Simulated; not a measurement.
Here is a crystal structure:

```cif
data_structure
_symmetry_space_group_name_H-M 'P 1'
_symmetry_Int_Tables_number 1
_cell_length_a 4.9527
_cell_length_b 4.9527
_cell_length_c 5.4435
_cell_angle_alpha 90.000
_cell_angle_beta 90.000
_cell_angle_gamma 120.000
_cell_volume 115.64
loop_
_atom_site_label
_atom_site_type_symbol
_atom_site_fract_x
_atom_site_fract_y
_atom_site_fract_z
_atom_site_occupancy
Si1 Si 0.47078 0.00000 0.66667 1
Si2 Si 0.52922 0.52922 0.00000 1
Si3 Si 0.00000 0.47078 0.33333 1
O1 O 0.41269 0.26617 0.78613 1
O2 O 0.26617 0.41269 0.21387 1
O3 O 0.73383 0.14652 0.45280 1
O4 O 0.58731 0.85348 0.88053 1
O5 O 0.85348 0.58731 0.11947 1
O6 O 0.14652 0.73383 0.54720 1
```

> Say what kind of structure these coordinates give.

Formula: SiO2. It belongs to space group P3_221 (No. 154) and has a primitive hexagonal lattice. Cell content 3 Si, 6 O; Z = 3. Si sits among four O in a tetrahedral arrangement at 1.62 Å. O is linked to two Si in a bent arrangement at 1.62 Å. The bonds build a three-dimensional framework.

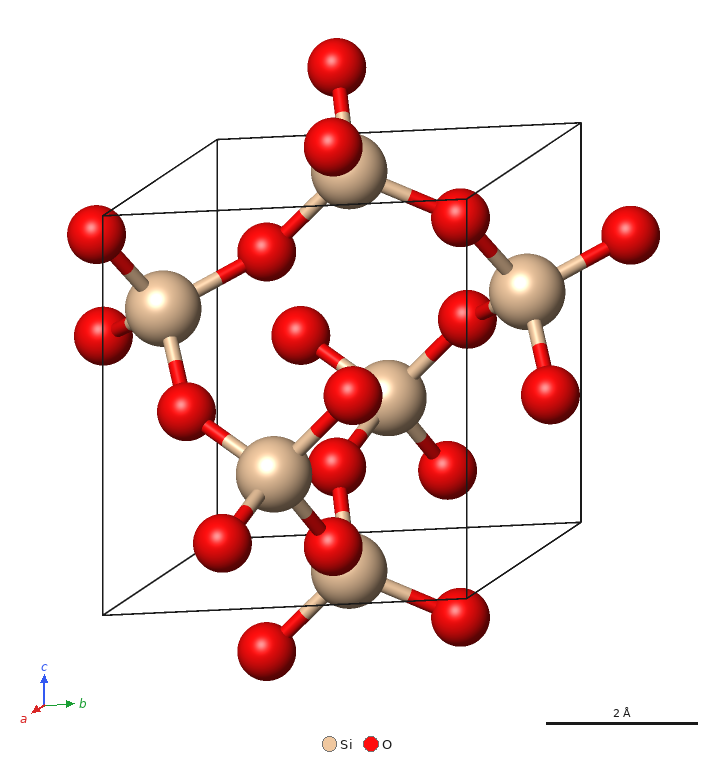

An orthographic ball-and-stick view of the structure, slightly off an axis. One conventional unit cell is framed, with atoms on its boundary repeated. Outside the box, the atoms bonded to those within are drawn.

It derives from a measured structure from the Crystallography Open Database. A relaxation with DFT PBEsol, scalar-relativistic, plane waves, PAW gave the geometry drawn.

The PBEsol cell relaxation behind this (9 atoms in its input) took 68 s of wall time on 2 threads of Arm Neoverse V1, with a peak memory of 0.39 GiB. The command was `dft run input.yaml --threads 2 --pin off --max-ram 5120MiB --backend cpu --events-out ev --progress --plain --runs-dir out`. The host was shared, and the program was a development build.
